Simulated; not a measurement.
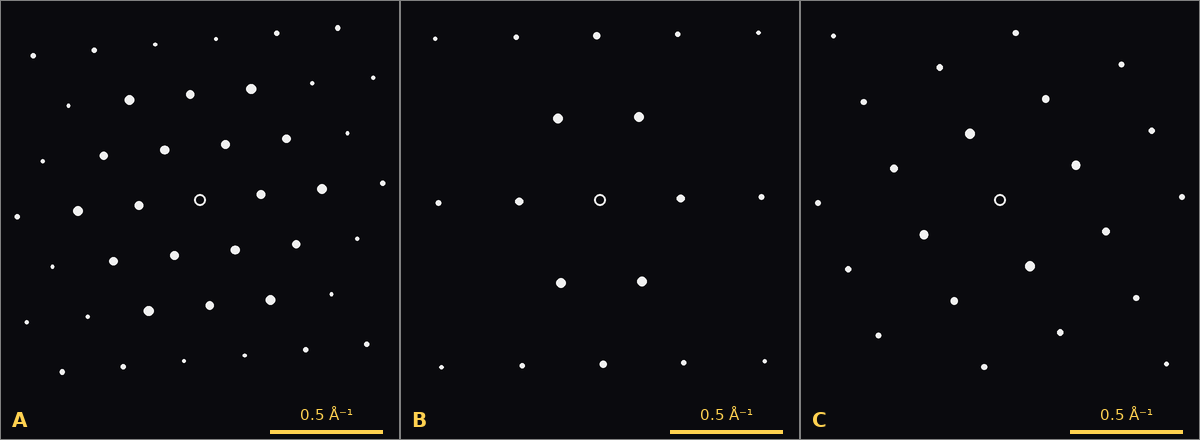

Kinematic electron diffraction patterns (200 kV, B = 0.5 Å², same scale, each along a low-index zone) of three structures of composition Mg, each relaxed at zero pressure with the program, DFT PBEsol, scalar-relativistic, plane waves, PAW.

The structures (standard cells):
1. P6/mmm (No. 191), a = 3.075 Å, c = 3.054 Å (hexagonal axes), 1 atom; started from a database entry (measured or computed)
2. R-3m (No. 166), a = 7.267 Å, c = 23.842 Å (hexagonal axes), 36 atoms; generated start, possibly hypothetical
3. P6_3/mmc (No. 194), a = 3.176 Å, c = 5.156 Å (hexagonal axes), 2 atoms; started from a database entry (measured or computed)

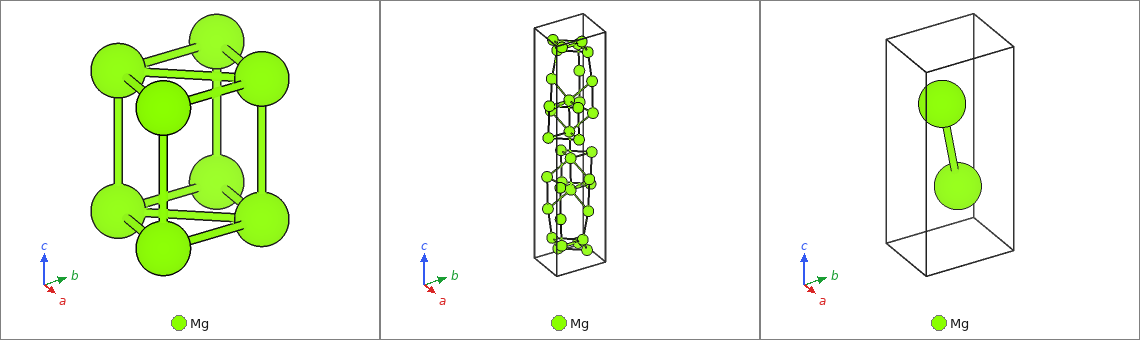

Drawings of the structures 1 to 3, from left to right (each may span several cells).

Which pattern belongs to which structure, and along which zone?

Answer. A is structure 2 along [001]: hexagonal net of 2 -1 0 at d = 3.63 Å and 1 1 0 at d = 3.63 Å, 60.0° apart. B is structure 3 along [101] or an equivalent direction: centred rectangular net of 0 1 0 at d = 2.75 Å and 1 0 -1 at d = 2.43 Å, 63.8° apart (some points of this net are extinct or too weak to see). C is structure 1 along [100] or an equivalent direction: rectangular net of 0 0 1 at d = 3.05 Å and 0 1 0 at d = 2.66 Å, 90.0° apart.

Rank the structures by their computed energy.

Answer. Structure 3 (P6_3/mmc, 22.51 Å³ an atom) is the lowest of these; structure 1 (P6/mmm, 25.01 Å³ an atom) lies about 240 meV an atom higher; structure 2 (R-3m, 30.29 Å³ an atom) lies about 450 meV an atom higher. These are static energies at 0 K; other structures, not shown, may lie lower still.

Timing: 3 timed runs behind this (PBEsol cell relaxation) took 27 s to 4.4 min of wall time each, on one thread (processor not recorded). The program was a development build.
